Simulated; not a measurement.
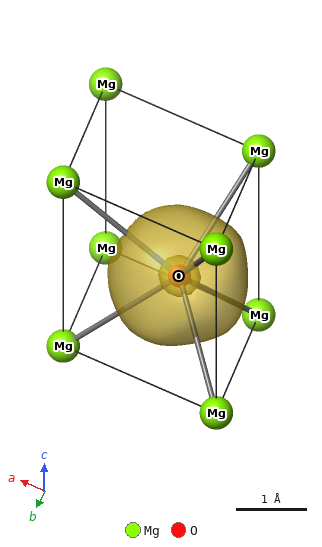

Figure. MgO. Isosurface of the electron localisation function at 0.6 (yellow), seen at an oblique angle. Only the valence region is drawn (cores and ρ < 0.01 e/Å³ removed). Sticks mark near contacts.

Space group P-6m2; a cell that goes back to a database of computed crystals (as listed there, or changed since), not necessarily the ambient phase; computed pressure about −6 GPa in this cell.

Level of theory: Kohn-Sham DFT of a periodic cell, PBE0, built-in PAW.

In a PAW calculation such maps are meaningful between the atoms, not at the nuclei.

The calculation's input:

```
crystal:
  lattice:
    - [2.9380209034, 0.0, 0.0]
    - [-1.4690104517, 2.5444007392, 0.0]
    - [0.0, 0.0, 2.67968]
  atoms:
    - { symbol: Mg, position: [0.0, 0.0, 0.0] }
    - { symbol: O, position: [0.3333333333, 0.6666666667, 0.5] }
hamiltonian:
  xc: pbe0
  pseudopotentials: { kind: paw }
kpoints:
  mp_grid: { grid: [8, 8, 8] }
  band_path:
    path:
      - [[0.0, 0.0, 0.0], [0.5, 0.0, 0.0], [0.3333333333, 0.3333333333, 0.0], [0.0, 0.0, 0.0], [0.0, 0.0, 0.5], [0.5, 0.0, 0.5], [0.3333333333, 0.3333333333, 0.5], [0.0, 0.0, 0.5]]
      - [[0.5, 0.0, 0.5], [0.5, 0.0, 0.0]]
      - [[0.3333333333, 0.3333333333, 0.0], [0.3333333333, 0.3333333333, 0.5]]
    npoints: 4
scf:
  occupations: { method: fermi_dirac, width: 0.05 }
  n_extra_bands: 6
output:
  forces: true
  stress: true
  eigenvalues: true
  fatbands: false
  write_density: true
  write_potential: true
  elf: true
  volumetric_format: npy
```

Below, planes, directions and counts refer to the conventional cell (a = 2.94 Å, b = 2.94 Å, c = 2.68 Å, α = 90.00°, β = 90.00°, γ = 120.00°).

What do the ELF domains correspond to?

Answer. The surface consists of one region wrapped around O (its valence shell), counted in one cell of 2 atoms. Regions shared between cells count once. Profiles from the grid: Mg–O (2.16 Å): the ELF peaks at about 0.85 in the valence shell of O, 0.6 Å from its nucleus, and is about 0.35 at the midpoint (an ionic contact with no shared pair).

Metal or insulator at this level of theory?

Answer. It is gapped, with a Kohn–Sham gap of 5.3 eV at the computed k-points (the band edges may lie off the mesh, which would make the gap smaller).

Run time: the PBE0 band structure behind this (2 atoms in its input) took 38 s of wall time on one NVIDIA H100 GPU, with 2 threads of AMD EPYC 7R13 (Zen 3). The host was shared, so the time is rough. The program was a development build.
